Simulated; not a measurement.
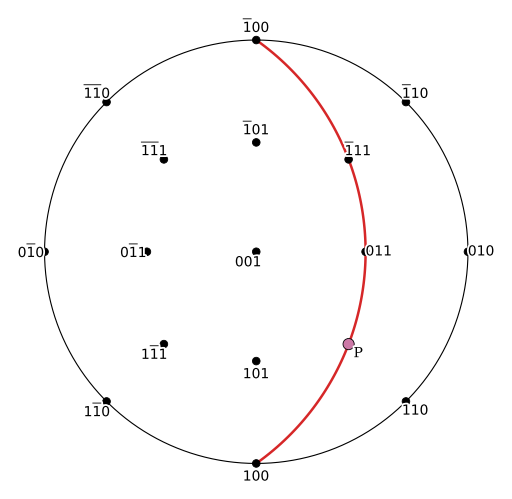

For AlGaN₂, the geometry relaxed at fixed volume with DFT PBE, scalar-relativistic, plane waves, PAW: stereographic projection of plane normals (upper hemisphere) centred on (0 0 1). Geometry calculated from the standardised cell; symmetry tolerance 0.002 Å.

a = 3.230 Å, b = 3.230 Å, c = 4.551 Å, α = 90.00°, β = 90.00°, γ = 90.00°.

Index the pole marked P.

Answer. P is (1 1 1), 63.3° from the centre.

Which zone does the coloured great circle trace?

Answer. The zone [0 1 −1]: its poles satisfy k − l = 0.

What is the angle between the normals of (0 −1 1) and (−1 −1 1), and what are their d_hkl = 1/|g|?

Answer. 39.2°; d = 2.634 Å and 2.041 Å.

Cost: the PBE fixed-volume relaxation behind this (4 atoms in its input) took 9 s on one thread of Arm Neoverse V2. The host was shared, and the program was a development build.
